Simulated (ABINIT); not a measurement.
## Optical-spectrum calculation, with input and output: WB (part 2 of 2)

WB (4 atoms in the cell); Kohn-Sham DFT of a periodic cell, LDA, HGH LDA semicore, no spin polarisation (ABINIT 10.8.3); cutoff 1224.51 eV, 10×10×10 k-mesh, fermi-dirac of 0.05 eV. The structure derives from a Materials Project entry.

Geometry of the input (Å; fractional positions):
```
1.5809  -4.2411  0.0000
1.5809  4.2411  0.0000
0.0000  0.0000  3.0951
W  0.1446  0.8554  0.2500
W  0.8554  0.1446  0.7500
B  0.4390  0.5610  0.2500
B  0.5610  0.4390  0.7500
```

Log, continued:
```
--- !ResultsGS
iteration_state: {dtset: 1, }
comment   : Summary of ground state results
lattice_vectors:
- [  2.9874795,  -8.0145471,   0.0000000, ]
- [  2.9874795,   8.0145471,   0.0000000, ]
- [  0.0000000,   0.0000000,   5.8489414, ]
lattice_lengths: [   8.55324,    8.55324,    5.84894, ]
lattice_angles: [ 90.000,  90.000, 139.113, ] # degrees, (23, 13, 12)
lattice_volume:   2.8008586E+02
convergence: {deltae: -9.095E-13, res2:  9.159E-14, residm:  3.324E-04, diffor: null, }
etotal    :  -1.43827033E+02
entropy   :   0.00000000E+00
fermie    :   4.67963887E-01
cartesian_stress_tensor: # hartree/bohr^3
- [  3.35191359E-04,   0.00000000E+00,   0.00000000E+00, ]
- [  0.00000000E+00,   3.44143196E-04,   0.00000000E+00, ]
- [  0.00000000E+00,   0.00000000E+00,   3.74308476E-04, ]
pressure_GPa:  -1.0333E+01
xred      :
- [  1.4461E-01,   8.5539E-01,   2.5000E-01,  W]
- [  8.5539E-01,   1.4461E-01,   7.5000E-01,  W]
- [  4.3898E-01,   5.6102E-01,   2.5000E-01,  B]
- [  5.6102E-01,   4.3898E-01,   7.5000E-01,  B]
cartesian_forces: # hartree/bohr
- [ -1.31312368E-20,  -2.83836963E-04,  -6.23784961E-31, ]
- [  7.60734376E-20,   2.83836963E-04,  -2.86603901E-31, ]
- [  3.21774104E-20,  -7.02043451E-04,   4.55194431E-31, ]
- [ -9.51196112E-20,   7.02043451E-04,   4.55194431E-31, ]
force_length_stats: {min:   2.83836963E-04, max:   7.02043451E-04, mean:   4.92940207E-04, }
...

 Integrated electronic density in atomic spheres:
 ------------------------------------------------
 Atom  Sphere_radius  Integrated_density
    1        2.00000         10.25866943
    2        2.00000         10.25866943
    3        2.00000          2.74745553
    4        2.00000          2.74745553
================================================================================

 ----iterations are completed or convergence reached----

 Mean square residual over all n,k,spin=   36.714E-08; max=  33.241E-05
 reduced coordinates (array xred) for    4 atoms
       0.144614770000      0.855385230000      0.250000000000
       0.855385230000      0.144614770000      0.750000000000
       0.438978160000      0.561021840000      0.250000000000
       0.561021840000      0.438978160000      0.750000000000
 rms dE/dt=  3.5040E-03; max dE/dt=  5.6266E-03; dE/dt below (all hartree)
    1      -0.002274824708      0.002274824708      0.000000000000
    2       0.002274824708     -0.002274824708      0.000000000000
    3      -0.005626560301      0.005626560301      0.000000000000
    4       0.005626560301     -0.005626560301      0.000000000000

 cartesian coordinates (angstrom) at end:
    1      1.58090605894803     3.01445974075832     0.77378162447882
    2      1.58090605894803    -3.01445974075832     2.32134487343647
    3      1.58090605894803     0.51760136454460     0.77378162447882
    4      1.58090605894803    -0.51760136454460     2.32134487343647

 cartesian forces (hartree/bohr) at end:
    1     -0.00000000000000    -0.00028383696301    -0.00000000000000
    2      0.00000000000000     0.00028383696301    -0.00000000000000
    3      0.00000000000000    -0.00070204345078     0.00000000000000
    4     -0.00000000000000     0.00070204345078     0.00000000000000
 frms,max,avg= 3.0914625E-04 7.0204345E-04   0.000E+00  0.000E+00  0.000E+00 h/b

 cartesian forces (eV/Angstrom) at end:
    1     -0.00000000000000    -0.01459548347396    -0.00000000000000
    2      0.00000000000000     0.01459548347396    -0.00000000000000
    3      0.00000000000000    -0.03610052572171     0.00000000000000
    4     -0.00000000000000     0.03610052572171     0.00000000000000
 frms,max,avg= 1.5896939E-02 3.6100526E-02   0.000E+00  0.000E+00  0.000E+00 e/A
 length scales=  1.000000000000  1.000000000000  1.000000000000 bohr
              =  0.529177210544  0.529177210544  0.529177210544 angstroms
 Fermi (or HOMO) energy (hartree) =   0.46796   Average Vxc (hartree)=  -0.50361
 Eigenvalues (hartree) for nkpt= 186  k points:
 kpt#   1, nband= 21, wtk=  0.00100, kpt=  0.0000  0.0000  0.0000 (reduced coord)
  -2.26632   -2.26303   -0.97785   -0.96452   -0.96449   -0.95654   -0.95042   -0.94961
  -0.05097    0.13936    0.26579    0.28221    0.29488    0.30045    0.36419    0.41978
   0.44027    0.46746    0.51059    0.51116    0.55014
      occupation numbers for kpt#   1
   2.00000    2.00000    2.00000    2.00000    2.00000    2.00000    2.00000    2.00000
   2.00000    2.00000    2.00000    2.00000    2.00000    2.00000    2.00000    2.00000
   2.00000    1.13581    0.00000    0.00000    0.00000
 prteigrs : prtvol=0 or 1, do not print more k-points.

--- !EnergyTerms
iteration_state     : {dtset: 1, }
comment             : Components of total free energy in Hartree
kinetic             :  4.67311701159083E+01
hartree             :  1.85827927012006E+01
xc                  : -1.76361149221638E+01
Ewald energy        : -1.25476205086155E+02
psp_core            :  1.06187831541781E+01
local_psp           : -5.79339024500870E+01
non_local_psp       : -1.87130739473642E+01
internal            : -1.43826550434483E+02
'-kT*entropy'       : -4.82419105298717E-04
total_energy        : -1.43827032853589E+02
total_energy_eV     : -3.91373294359240E+03
band_energy         : -1.58584613885059E+01
...

 Cartesian components of stress tensor (hartree/bohr^3)
  sigma(1 1)=  3.35191359E-04  sigma(3 2)=  0.00000000E+00
  sigma(2 2)=  3.44143196E-04  sigma(3 1)=  0.00000000E+00
  sigma(3 3)=  3.74308476E-04  sigma(2 1)=  0.00000000E+00

-Cartesian components of stress tensor (GPa)         [Pressure= -1.0333E+01 GPa]
- sigma(1 1)=  9.86167024E+00  sigma(3 2)=  0.00000000E+00
- sigma(2 2)=  1.01250424E+01  sigma(3 1)=  0.00000000E+00
- sigma(3 3)=  1.10125356E+01  sigma(2 1)=  0.00000000E+00

================================================================================
== DATASET  2 ==================================================================

--- !DatasetInfo
iteration_state: {dtset: 2, }
dimensions: {natom: 4, nkpt: 186, mband: 29, nsppol: 1, nspinor: 1, nspden: 1, mpw: 4062, }
cutoff_energies: {ecut:  45.0, pawecutdg:  -1.0, }
electrons: {nelect:   3.40000000E+01, charge:   0.00000000E+00, occopt:   3.00000000E+00, tsmear:   1.83747000E-03, }
meta: {optdriver: 0, ionmov: 0, optcell: 0, iscf: -3, paral_kgb: 0, }
...

 mkfilename : getden/=0, take file _DEN from output of DATASET   1.

 Exchange-correlation functional for the present dataset will be:
  LDA: Perdew-Wang 92 LSD fit to Ceperley-Alder data - ixc=7
  J.P.Perdew and Y.Wang, PRB 45, 13244 (1992)

 Real(R)+Recip(G) space primitive vectors, cartesian coordinates (Bohr,Bohr^-1):
 R(1)=  2.9874795 -8.0145471  0.0000000  G(1)=  0.1673652 -0.0623866  0.0000000
 R(2)=  2.9874795  8.0145471  0.0000000  G(2)=  0.1673652  0.0623866  0.0000000
 R(3)=  0.0000000  0.0000000  5.8489414  G(3)=  0.0000000  0.0000000  0.1709711
 Unit cell volume ucvol=  2.8008586E+02 bohr^3
 Angles (23,13,12)=  9.00000000E+01  9.00000000E+01  1.39113404E+02 degrees

 getcut: wavevector=  0.0000  0.0000  0.0000  ngfft=  54  54  36
         ecut(hartree)=     45.000   => boxcut(ratio)=   2.03823
--------------------------------------------------------------------------------

================================================================================

--- !BeginCycle
iteration_state: {dtset: 2, }
solver: {iscf: -3, nstep: 120, nline: 4, wfoptalg: 0, }
tolerances: {tolwfr: 1.00E-12, }
...

     iter   Etot(hartree)      deltaE(h)  residm     vres2
 Non-SCF case, kpt    1 (  0.00000  0.00000  0.00000), residuals and eigenvalues=
  8.48E-13  2.00E-13  5.07E-13  1.65E-13  1.85E-13  3.09E-13  9.24E-13  1.00E-13
  2.86E-13  1.96E-13  5.39E-13  1.41E-13  8.15E-13  3.25E-13  1.04E-13  2.93E-13
  6.25E-13  3.23E-13  7.27E-13  5.54E-13  3.84E-13  7.82E-13  4.90E-13  5.29E-13
  1.63E-13  4.81E-13  1.84E-12  2.40E-11  2.48E-11
 -2.2663E+00 -2.2630E+00 -9.7785E-01 -9.6452E-01 -9.6449E-01 -9.5654E-01
 -9.5042E-01 -9.4961E-01 -5.0973E-02  1.3936E-01  2.6579E-01  2.8221E-01
  2.9488E-01  3.0045E-01  3.6419E-01  4.1978E-01  4.4027E-01  4.6746E-01
  5.1059E-01  5.1116E-01  5.5014E-01  6.1364E-01  6.1873E-01  7.3585E-01
  7.3965E-01  7.4581E-01  7.6694E-01  8.4790E-01  8.5304E-01
 prteigrs : prtvol=0 or 1, do not print more k-points.

--- !ResultsGS
iteration_state: {dtset: 2, }
comment   : Summary of ground state results
lattice_vectors:
- [  2.9874795,  -8.0145471,   0.0000000, ]
- [  2.9874795,   8.0145471,   0.0000000, ]
- [  0.0000000,   0.0000000,   5.8489414, ]
lattice_lengths: [   8.55324,    8.55324,    5.84894, ]
lattice_angles: [ 90.000,  90.000, 139.113, ] # degrees, (23, 13, 12)
lattice_volume:   2.8008586E+02
convergence: {deltae:  0.000E+00, res2:  0.000E+00, residm:  9.997E-13, diffor:  0.000E+00, }
etotal    :  -1.43827033E+02
entropy   :   0.00000000E+00
fermie    :   4.67963887E-01
cartesian_stress_tensor: null
pressure_GPa: null
xred      :
- [  1.4461E-01,   8.5539E-01,   2.5000E-01,  W]
- [  8.5539E-01,   1.4461E-01,   7.5000E-01,  W]
- [  4.3898E-01,   5.6102E-01,   2.5000E-01,  B]
- [  5.6102E-01,   4.3898E-01,   7.5000E-01,  B]
cartesian_forces: null
force_length_stats: {min: null, max: null, mean: null, }
...

 Integrated electronic density in atomic spheres:
 ------------------------------------------------
 Atom  Sphere_radius  Integrated_density
    1        2.00000         10.25866941
    2        2.00000         10.25866941
    3        2.00000          2.74745554
    4        2.00000          2.74745554
================================================================================

 ----iterations are completed or convergence reached----

 Mean square residual over all n,k,spin=   43.502E-14; max=  99.969E-14
 reduced coordinates (array xred) for    4 atoms
       0.144614770000      0.855385230000      0.250000000000
       0.855385230000      0.144614770000      0.750000000000
       0.438978160000      0.561021840000      0.250000000000
       0.561021840000      0.438978160000      0.750000000000

 cartesian coordinates (angstrom) at end:
    1      1.58090605894803     3.01445974075832     0.77378162447882
    2      1.58090605894803    -3.01445974075832     2.32134487343647
    3      1.58090605894803     0.51760136454460     0.77378162447882
    4      1.58090605894803    -0.51760136454460     2.32134487343647
 length scales=  1.000000000000  1.000000000000  1.000000000000 bohr
              =  0.529177210544  0.529177210544  0.529177210544 angstroms
 Eigenvalues (hartree) for nkpt= 186  k points:
 kpt#   1, nband= 29, wtk=  0.00100, kpt=  0.0000  0.0000  0.0000 (reduced coord)
  -2.26632   -2.26303   -0.97785   -0.96452   -0.96449   -0.95654   -0.95042   -0.94961
  -0.05097    0.13936    0.26579    0.28221    0.29488    0.30045    0.36419    0.41978
   0.44027    0.46746    0.51059    0.51116    0.55014    0.61364    0.61873    0.73585
   0.73965    0.74581    0.76694    0.84790    0.85304
      occupation numbers for kpt#   1
   2.00000    2.00000    2.00000    2.00000    2.00000    2.00000    2.00000    2.00000
   2.00000    2.00000    2.00000    2.00000    2.00000    2.00000    2.00000    2.00000
   2.00000    1.13581    0.00000    0.00000    0.00000    0.00000    0.00000    0.00000
   0.00000    0.00000    0.00000    0.00000    0.00000
 prteigrs : prtvol=0 or 1, do not print more k-points.

--- !EnergyTerms
iteration_state     : {dtset: 2, }
comment             : Components of total free energy in Hartree
kinetic             :  4.67311699326208E+01
hartree             :  1.85827927012006E+01
xc                  : -1.76361149221638E+01
Ewald energy        : -1.25476205086155E+02
psp_core            :  1.06187831541781E+01
local_psp           : -5.79339024500870E+01
non_local_psp       : -1.87130738493105E+01
internal            : -1.43826550519717E+02
'-kT*entropy'       : -4.82419108057524E-04
total_energy        : -1.43827032938825E+02
...

--- !EnergyTermsDC
iteration_state     : {dtset: 2, }
comment             : '"Double-counting" decomposition of free energy'
band_energy         : -1.58584613679600E+01
Ewald energy        : -1.25476205086155E+02
psp_core            :  1.06187831541781E+01
xc_dc               : -1.31106671345411E+01
internal            : -1.43826550434478E+02
'-kT*entropy'       : -4.82419108057524E-04
total_energy_dc     : -1.43827032853587E+02
...

================================================================================
== DATASET  3 ==================================================================

--- !DatasetInfo
iteration_state: {dtset: 3, }
dimensions: {natom: 4, nkpt: 186, mband: 25, nsppol: 1, nspinor: 1, nspden: 1, mpw: 4062, }
cutoff_energies: {ecut:  45.0, pawecutdg:  -1.0, }
electrons: {nelect:   3.40000000E+01, charge:   0.00000000E+00, occopt:   3.00000000E+00, tsmear:   1.83747000E-03, }
meta: {optdriver: 8, wfk_task: 7, }
...

 mkfilename : getwfk/=0, take file _WFK from output of DATASET   2.

 Exchange-correlation functional for the present dataset will be:
  LDA: Perdew-Wang 92 LSD fit to Ceperley-Alder data - ixc=7
  J.P.Perdew and Y.Wang, PRB 45, 13244 (1992)

--------------------------------------------------------------------------------

 Computation of velocity matrix elements (DDK)

 Parameters extracted from the Abinit header:
    ecut:     45.0
    nkpt:    1000
    mband:   29
    nsppol:  1
    nspinor: 1
    useylm:  0
    inclvkb: 2
    bmin: 1, bmax: 29
    Computing diagonal and off-diagonal matrix elements
    Between band index bmin: 1, bmax: 29

== END DATASET(S) ==============================================================
================================================================================

 -outvars: echo values of variables after computation  --------
            acell      1.0000000000E+00  1.0000000000E+00  1.0000000000E+00 Bohr
           etotal1    -1.4382703285E+02
           etotal2    -1.4382703285E+02
           etotal3     0.0000000000E+00
            fcart1    -1.3131236786E-20 -2.8383696301E-04 -6.2378496096E-31
                       7.6073437638E-20  2.8383696301E-04 -2.8660390098E-31
                       3.2177410384E-20 -7.0204345078E-04  4.5519443097E-31
                      -9.5119611236E-20  7.0204345078E-04  4.5519443097E-31
            fcart3     0.0000000000E+00  0.0000000000E+00  0.0000000000E+00
                       0.0000000000E+00  0.0000000000E+00  0.0000000000E+00
                       0.0000000000E+00  0.0000000000E+00  0.0000000000E+00
                       0.0000000000E+00  0.0000000000E+00  0.0000000000E+00
            rprim      2.9874794822E+00 -8.0145470981E+00  0.0000000000E+00
                       2.9874794822E+00  8.0145470981E+00  0.0000000000E+00
                       0.0000000000E+00  0.0000000000E+00  5.8489414061E+00
           strten1     3.3519135861E-04  3.4414319595E-04  3.7430847559E-04
                       0.0000000000E+00  0.0000000000E+00  0.0000000000E+00
           strten3     0.0000000000E+00  0.0000000000E+00  0.0000000000E+00
                       0.0000000000E+00  0.0000000000E+00  0.0000000000E+00
           xangst      1.5809060589E+00  3.0144597408E+00  7.7378162448E-01
                       1.5809060589E+00 -3.0144597408E+00  2.3213448734E+00
                       1.5809060589E+00  5.1760136454E-01  7.7378162448E-01
                       1.5809060589E+00 -5.1760136454E-01  2.3213448734E+00
             xred      1.4461477000E-01  8.5538523000E-01  2.5000000000E-01
                       8.5538523000E-01  1.4461477000E-01  7.5000000000E-01
                       4.3897816000E-01  5.6102184000E-01  2.5000000000E-01
                       5.6102184000E-01  4.3897816000E-01  7.5000000000E-01
 Calculation completed.
```

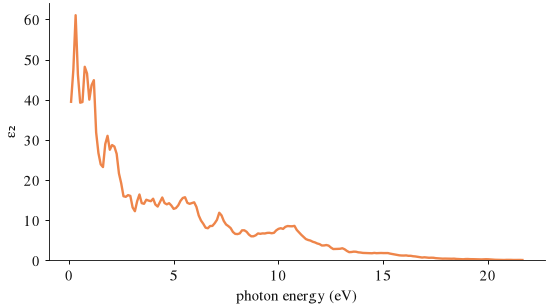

*Imaginary part of the dielectric function (first component that the program prints).*

The highest peak, 61.1, lies at 0.33 eV.

Key numbers:

| quantity | value |
| --- | --- |
| outcome | converged |
| space group (tolerance 0.01 Å) | Cmcm (63) |
| electrons treated | 34 |
| free energy | −3913.7329 eV |
| gap on the k-point mesh | none (metallic) |
| pressure | −10.33 GPa |
| largest force (length of the vector) | 0.036 eV/Å |
| wall time | 5.5 min (CPU time 22 min) |
| peak memory | 2.7 GiB |

Notes:

Further notes kept with the run: Slow version without MPI-IO support. Processors send data to master. Points of doubt noted for this run: cutoff too low for stress; no intraband term. Spin–orbit coupling is left out, which matters for W. The cell is under a tension of 10.3 GPa at this level, so it is not at its volume of zero pressure.

Hardware used: 4 MPI ranks of Arm Neoverse V1. The host was shared with other jobs.
